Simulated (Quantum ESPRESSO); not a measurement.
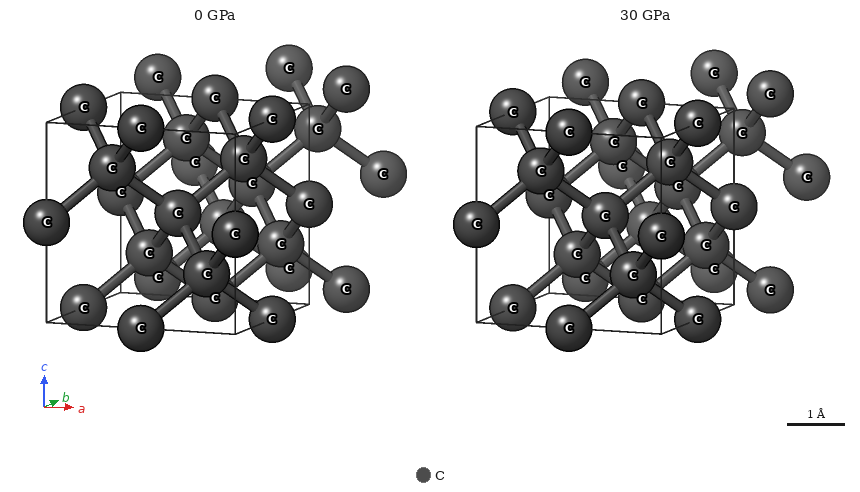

A crystal of C (set up in Fd-3m), relaxed (cell and atoms) at several target pressures. The picture shows the first and the last member. The picture is a ball-and-stick view of the conventional cell (4 times the calculation's cell), repeated 1 × 2 × 1 with one cell outlined, seen slightly off an axis. Lengths and directions refer to the drawn axes.

Computed with Quantum ESPRESSO 7.5: PBE, SSSP 1.3 efficiency PBE. Settings: plane-wave cutoff 857.2 eV; k-point mesh 13 × 13 × 13; occupations fermi-dirac; smearing width 0.05 eV; no spin polarisation.

```json
{"pressure (GPa)": "0", "volume (Å³/atom)": "5.697", "a (Å)": "3.572"}
{"pressure (GPa)": "5", "volume (Å³/atom)": "5.633", "a (Å)": "3.559"}
{"pressure (GPa)": "10", "volume (Å³/atom)": "?", "a (Å)": "?"}
{"pressure (GPa)": "20", "volume (Å³/atom)": "5.460", "a (Å)": "3.522"}
{"pressure (GPa)": "30", "volume (Å³/atom)": "5.358", "a (Å)": "3.500"}
```

Fill in the missing row.

Murnaghan's form V = V₀(1 + B′P/B₀)^(−1/B′), with V₀ = 5.697 Å³ from the row at zero pressure, fits the other rows with B₀ = 433 GPa and B′ = 3.91 (largest miss 0.000 Å³). At 10 GPa it gives 5.697 × (1 + 3.91 × 10/433)^(−1/3.91) = 5.572 Å³ per atom. The calculation gives 5.573 Å³/atom (a = 3.546 Å). The estimate is 0.001 Å³/atom too low. From the first member to the last: C–C 1.547 → 1.515 Å.

The whole series:

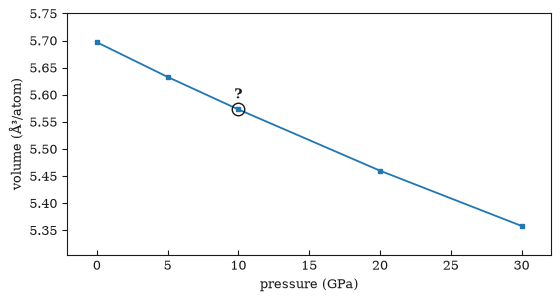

Each member starts from this one structure; whether another phase lies lower wasn't checked.

Time and hardware: 5 timed runs behind this (PBE cell relaxation; inputs of 2 atoms) needed 29 to 37 s of wall time each (median 30 s), on one thread of Arm Neoverse V1. Launch command: `OMP_NUM_THREADS=1 pw.x -in pw.in > pw.out`. The hosts were shared with other jobs, which can slow a run.
